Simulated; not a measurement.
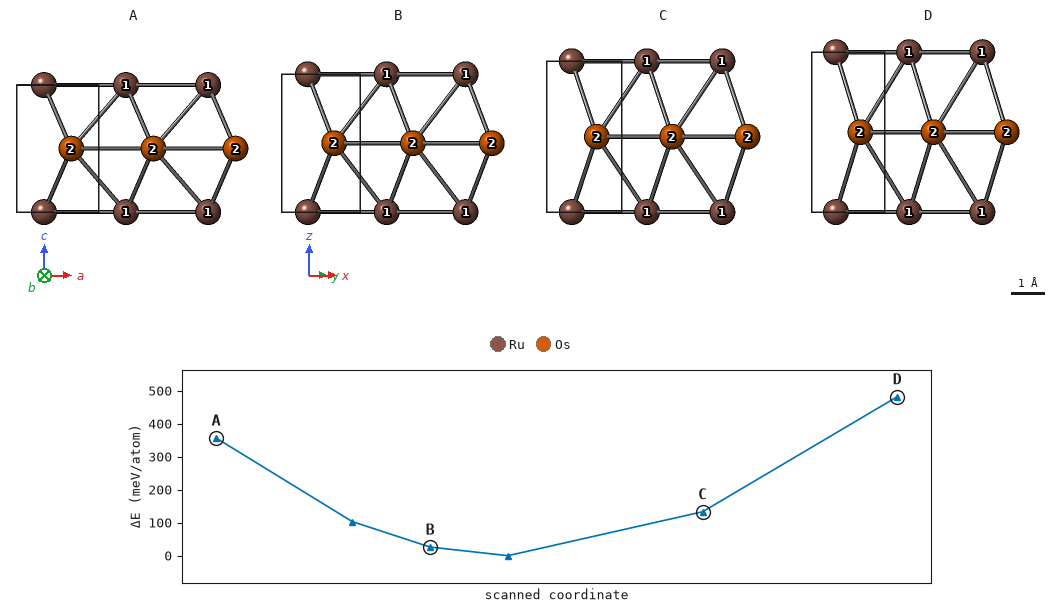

Frames of a one-coordinate scan of solid OsRu (P-6m2). x, y and z are the Cartesian axes of the input. Style: ball-and-stick. Shown: the cell of the calculation, repeated 3 × 3 × 1 with one cell outlined, along the b axis.

Theory: DFT PBEsol, scalar-relativistic, plane waves, PAW. Set-up: plane-wave cutoff 420 eV; k-point mesh 24 × 24 × 12; occupations gaussian; smearing width 0.15 eV; no spin polarisation. Energies (free energies at the smearing named) are counted from the cell as listed in its source, which wasn't relaxed.

What is being scanned?

The ratio of the cell's length along z to its lengths across, counted as 1 for the reference, is changed at fixed volume (a c/a path), with the atoms kept at their fractional coordinates. In the frames the relative ratio is 0.85 (A), 0.96 (B), 1.10 (C), 1.20 (D). Of the computed points the lowest is at the relative ratio 1.00, 0 meV/atom. The unrelaxed reference is under a pressure of −6.5 GPa. The distortion keeps the space group P-6m2. At the relative ratio 1.20 the cell of the drawing goes a 2.727 → 2.566 Å, b 2.727 → 2.566 Å, c 4.300 → 4.856 Å.

Cost: 6 of the runs behind this (PBEsol single point; inputs of 2 atoms) needed 17 to 19 s of wall time each (median 18 s), on one thread (processor not recorded). The program was a development build.
